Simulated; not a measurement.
**Run report: B$_{4}$As$_{4}$H, geometry relaxation (part 1 of 4)**

- system: B$_{4}$As$_{4}$H (slab, 9 atoms in the cell)
- method: DFT r2SCAN, scalar-relativistic, plane waves, PAW, spin-polarised

The structure derives from an entry of the Crystallography Open Database. The input holds or restrains some coordinates. It belongs to a series of runs on one base structure; here: H put at a hollow B-B site. Figures and captions count atoms from 1; the log counts them from 0 in places.

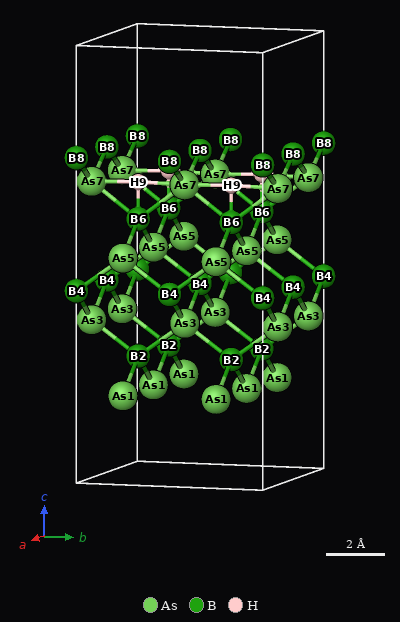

Figure 1. The input geometry (ball-and-stick view of the 2 × 2 repeat of the cell, with the vacuum cut short, seen slightly off an axis; atoms are numbered from 1 in the order of the input). An atom can appear more than once, as a periodic image.

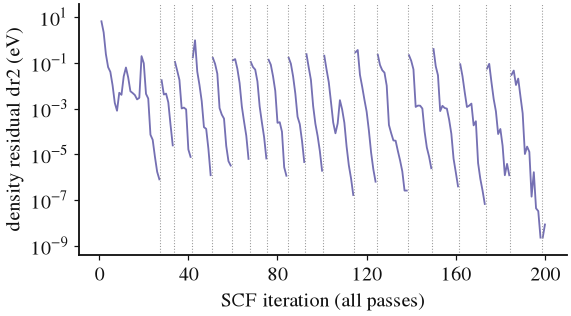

Figure 2. Convergence of the self-consistent field: density residual dr2 against the SCF iteration. Dotted lines part the SCF passes that the log prints in full.

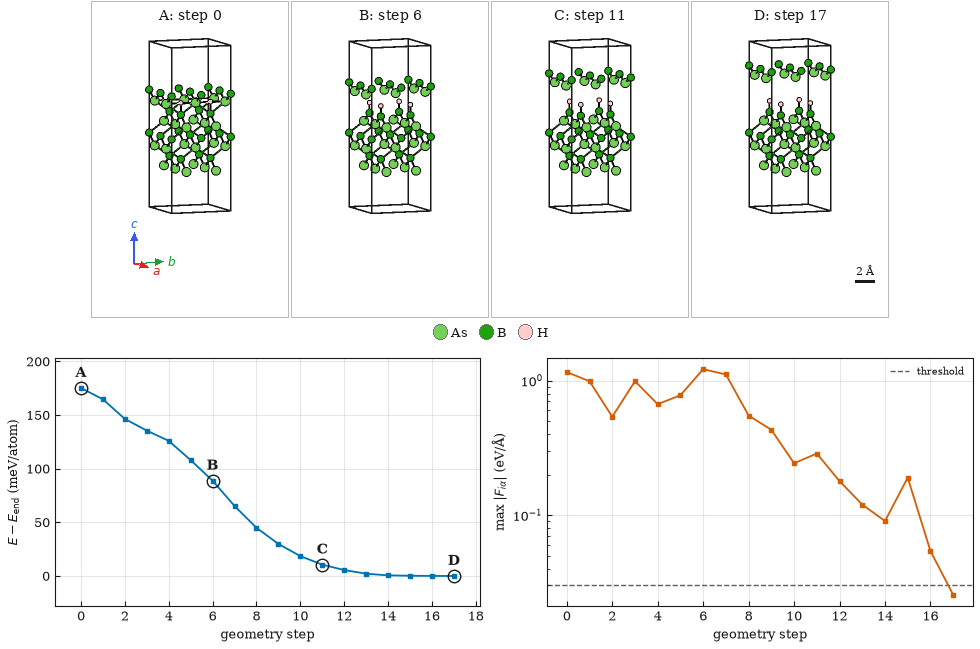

Figure 3. Frames of the restrained relaxation (ball-and-stick view of the 2 × 2 repeat of the cell, with the vacuum cut short, seen slightly off an axis) above the curves, on which the letters mark them (the first geometry is step 0 here and step 1 in the log).

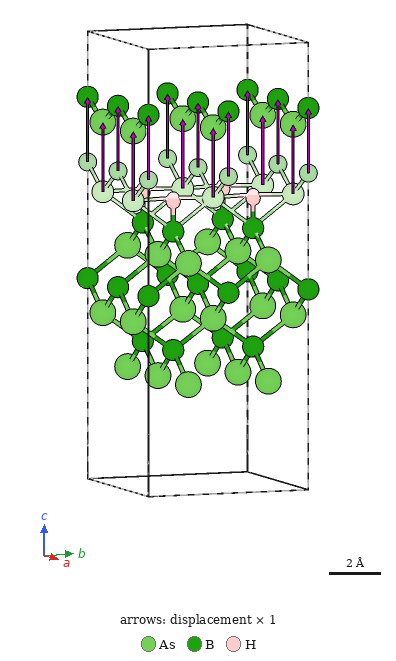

Figure 4. Start (faint) and end (solid) with the displacements as pink arrows, at true length (ball-and-stick view of the 2 × 2 repeat of the cell, with the vacuum cut short, seen slightly off an axis). The largest move is that of As7, 2.77 Å. Largest moves by element: As 2.77 Å, B 2.59 Å, H 0.15 Å. The cell stays as it was. Among the contacts that change: B6–As7 2.098 → 4.404 Å, As7–H9 1.692 → 3.338 Å, B6–H9 1.290 → 1.189 Å, As7–B8 1.969 → 1.882 Å. Near contacts open: As7–H9 (1.69 → 3.34 Å), B6–As7 (2.10 → 4.40 Å). Among the angles that change: B8–As7–B8 118.4° → 127.9°, As7–B8–As7 118.4° → 127.9°, As5–B6–As5 110.4° → 114.5°. The energy falls by 175 meV per atom in 17 geometry steps. The largest force component left free by the constraints goes from 1.2 to 0.026 eV/Å. (Atoms are counted from 1 in the order of the input.)

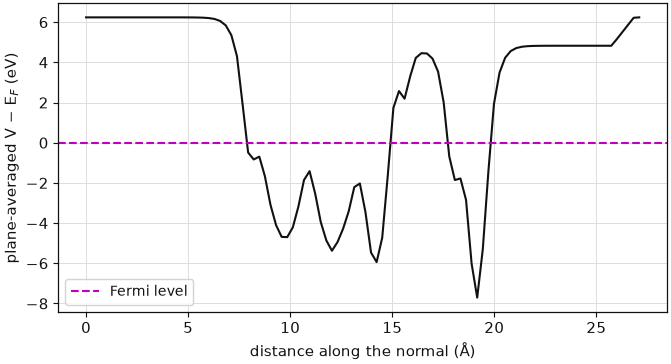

Figure 5. Plane average of the electrostatic potential energy of an electron across the cell, from the Fermi level. The vacuum level lies 4.83 eV above the Fermi level on the upper side and 6.24 eV on the lower.

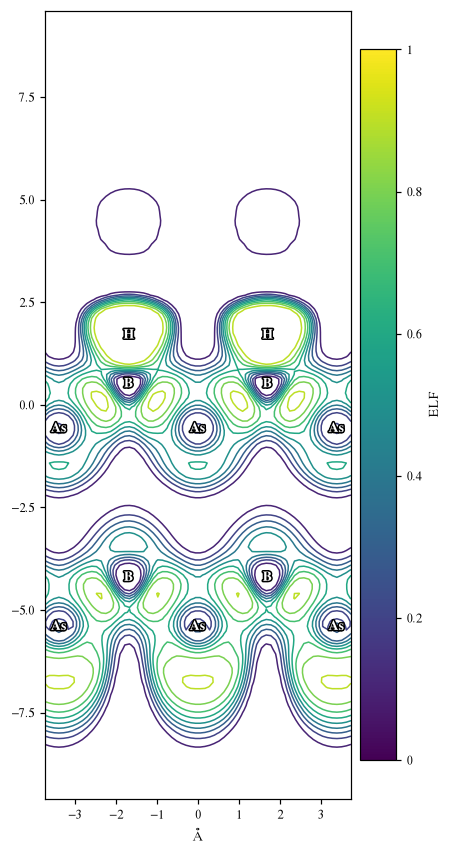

Figure 6. ELF on the (010) plane of the calculation cell, a cut from vacuum to vacuum. Atoms in the plane: As, B and H. The fields are those of the smooth PAW valence density.

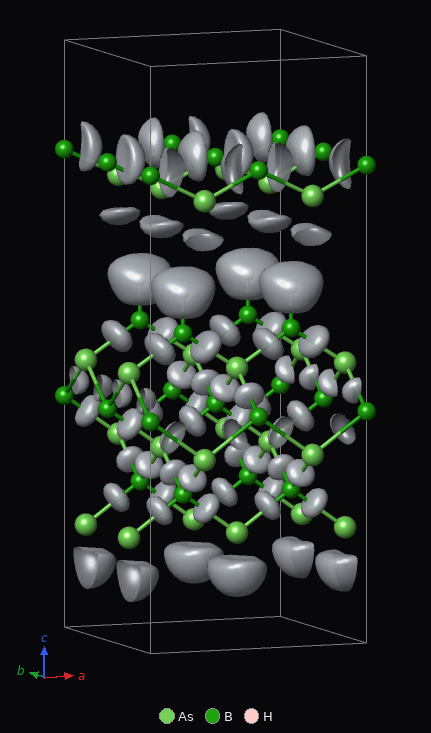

Figure 7. Isosurface of the ELF at 0.8 (grey), seen slightly off an axis. Core shells and regions of very low density are left out. Sticks mark near contacts. Profiles from the grid: B–H (1.19 Å): the ELF is about 1 at the midpoint (a covalent bond by its length). B–As (1.88 Å): the ELF peaks at about 0.90 between the atoms, which marks a covalent bond.

These pictures come from the run below.

**The input**
```yaml
crystal:
  lattice:
    - [3.3826817421, 0.0, 0.0]
    - [0.0, 3.3826817421, 0.0]
    - [0.0, 0.0, 27.3717101945]
  atoms:
    - { symbol: As, position: [0.0, 0.5, 0.3105396024] }
    - { symbol: B, position: [0.5, 0.5, 0.3542328386] }
    - { symbol: As, position: [0.5, 0.0, 0.3979260748] }
    - { symbol: B, position: [0.0, 0.0, 0.441619311] }
    - { symbol: As, position: [0.0, 0.5, 0.485485998] }
    - { symbol: B, position: [0.5, 0.5, 0.5284106427] }
    - { symbol: As, position: [0.5, 0.0, 0.5737804647] }
    - { symbol: B, position: [0.0, 0.0, 0.6105983366] }
    - { symbol: H, position: [0.5, 0.5, 0.5755256285], spin: 1.0 }
basis:
  ecutwfc: 500
kpoints:
  mp_grid: { grid: [8, 8, 1] }
hamiltonian:
  xc: r2scan
scf:
  occupations: { method: gaussian, width: 0.05 }
output:
  forces: true
  eigenvalues: true
  populations: true
  write_density: true
  write_potential: true
  elf: true
  volumetric_format: npy
magnetization:
  spin_polarized: true
relax:
  adjacent_minimum: "off"
  f_tol: 0.03
  max_steps: 70
  constraints: [{ sites: [0, 1, 2, 3] }]
efield:
  axis: 3
  dipole_correction: true
  ramp_width: 0.04
```

Launch command:
```bash
dft run input.yaml --threads 2 --pin off --max-ram 5120MiB --backend cpu --events-out ev --progress --plain --runs-dir out
```

**Output**
```
Engine: dft, x86_64-unknown-linux-gnu
Pseudopotentials: kind: paw
Pseudopotential: As, paw, valence charge 15, recommended cutoff 500 eV (meta_gga), As.paw
Pseudopotential: B, paw, valence charge 3, recommended cutoff 500 eV (meta_gga), B.paw
Pseudopotential: H, paw, valence charge 1, recommended cutoff 500 eV (meta_gga), H.paw
Functional definition: r2SCAN
  parameter k0 = 0.174
  parameter k1 = 0.065
  parameter a1 = 4.9479
  exchange = r2scan_x(k0 = k0, k1 = k1, a1 = a1)
  correlation = r2scan_c
Crystal: 9 atoms, lattice volume = 313.202 Å³
Basis set: ecut = 500 eV, 7987 PW (Γ), exchange–correlation on 100×100×800 points (64 copies of the dense FFT grid, shifted against one another)
Bands: 46, of which v1, the nominal top of the filled ones, is band 37 counted from 1 (36 counted from 0)
Symmetry: 4 space group operations
k-points: 25 of 64
Non-local potential: As, projectors of the file, l = 0: 2, l = 1: 2, l = 2: 3, l = 3: 1
Non-local potential: B, projectors of the file, l = 0: 2, l = 1: 2, l = 2: 1
Non-local potential: H, projectors of the file, l = 0: 2, l = 1: 1
PAW form: soft (Blöchl's): semilocal exchange-correlation on the pseudo side does not see the compensation charge
PAW frozen core: As, regenerated for the run's functional (the file was generated under x = pbe(κ = 0.804, μ = 0.2195149727645171), c = pbe(β = 0.06672455060314922))
PAW frozen core: B, regenerated for the run's functional (the file was generated under x = pbe(κ = 0.804, μ = 0.2195149727645171), c = pbe(β = 0.06672455060314922))
PAW one-centre angular grid: As, 590 points (default); XC on 160 Gauss nodes
PAW one-centre angular grid: B, 302 points (default); XC on 160 Gauss nodes
PAW one-centre angular grid: H, 302 points (default); XC on 160 Gauss nodes
Initial density: superposition of atomic densities (neutral atoms: chi_scale 0, normalization atom)
Starting moments: Σ|m| = 1 μB on 1 of 9 sites
Initial wavefunctions: pseudopotential atomic-orbital guess
Functional: x = r2scan, c = r2scan; τ floored in thin density (d = 2e-4 eV/Å³)
```

The r2SCAN relaxation behind this (9 atoms in its input) took 15 min (wall time) on 2 threads of Intel Xeon 6975P-C (Granite Rapids), with a peak memory of 1.6 GiB. The host was shared, and the program was a development build.
